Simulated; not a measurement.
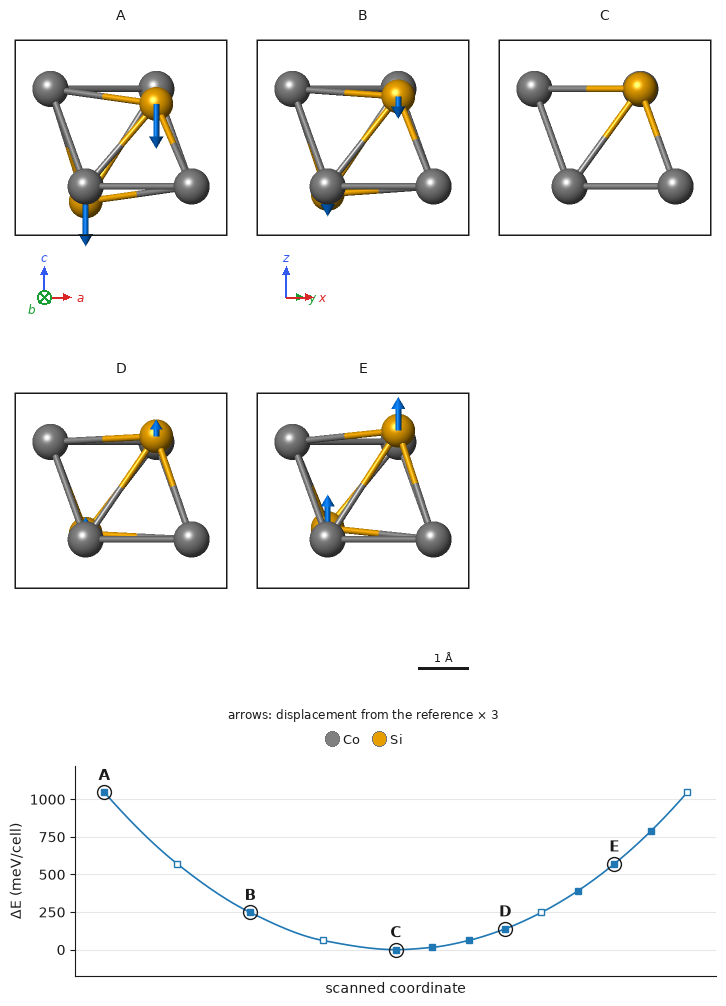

Frames of a one-coordinate scan of solid Co3Si (P6_3/mmc). Hollow markers are points alike by symmetry, not computed again. The picture is a ball-and-stick view of the cell of the calculation, seen along the b axis. Blue arrows: displacements from the reference.

All numbers below come from an electronic-structure code, DFT PBEsol, scalar-relativistic, plane waves, PAW. Settings: plane-wave cutoff 420 eV; k-point mesh 12 × 12 × 10; occupations gaussian; smearing width 0.15 eV; no spin polarisation. Energies (free energies at the smearing named) are counted from the relaxed crystal.

### What is being scanned?

The whole Si sublattice is shifted rigidly, along Cartesian [0 0 1], all else fixed. In the frames the displacement is −0.30 Å (A), −0.15 Å (B), 0.00 Å (C), 0.1125 Å (D), 0.225 Å (E). Of the computed points the lowest is at the displacement 0.00 Å, 0 meV/cell. At the ends of the scan the energy is 1045 meV/cell (−0.30 Å) and 1045 meV/cell (0.30 Å). The curvature at zero is about 22 eV/Å² per cell. The well is symmetric. At the highest point the shortest interatomic distance is 2.17 Å, against 2.41 Å in the reference. The distortion takes the space group from P6_3/mmc to P6_3mc.

Limits of the set-up: an element that often carries a moment was run without spin polarisation.

Run times: 9 of the runs behind this (PBEsol single point; inputs of 8 atoms) took 5.5 to 14 s of wall time each (median 9.4 s), on 2 threads of AMD EPYC 9R45 (Zen 5). Launch command: `dft run input.yaml --threads 2 --pin off --max-ram 5120MiB --backend cpu --events-out ev --progress --plain --runs-dir out`. The hosts were shared, so the times are rough. The program was a development build.
